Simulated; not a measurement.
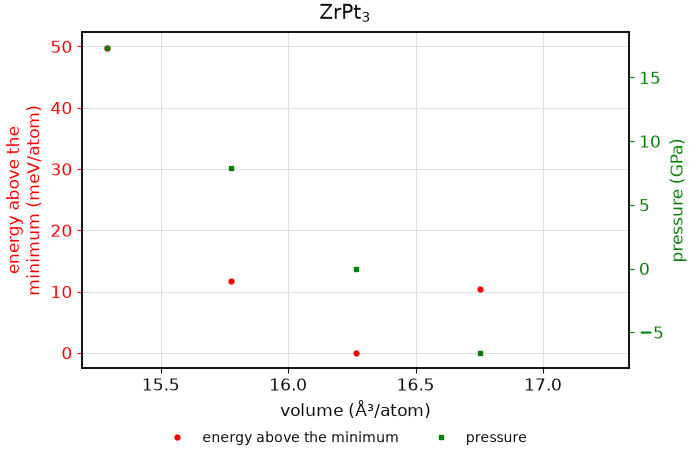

The figure shows the energy above the minimum and pressure against volume for ZrPt₃, space group Pm-3m (No. 221).

Cell as given: a = 4.022 Å, b = 4.022 Å, c = 4.022 Å, α = 90.00°, β = 90.00°, γ = 90.00°; 4 atoms.

Computed with an electronic-structure code: third-order Birch-Murnaghan fit to density functional energies at scaled volumes of the given relaxed cell, shape and atoms relaxed at each volume (as far as symmetry leaves them free); energies count from the fitted minimum; plane waves with PAW datasets, Γ-centred k mesh. Level: r2SCAN, no spin polarisation.

```csv
setting,value
wave cutoff,500 eV
k mesh,10×10×10
occupations,Gaussian
smearing width,0.1 eV
```

The point at volume 17.241 Å³/atom is left out of the plot. What does the calculation give there?

```tsv
volume (Å³/atom)	energy above the minimum (meV/atom)	pressure (GPa)
17.241	39.2	-12.15
```

Time and hardware: 5 of the runs behind this (inputs of 4 atoms) needed 20 to 88 s of wall time each (median 20 s), on one thread of Arm Neoverse V2. The hosts were shared, so the times are rough. The program was a development build.
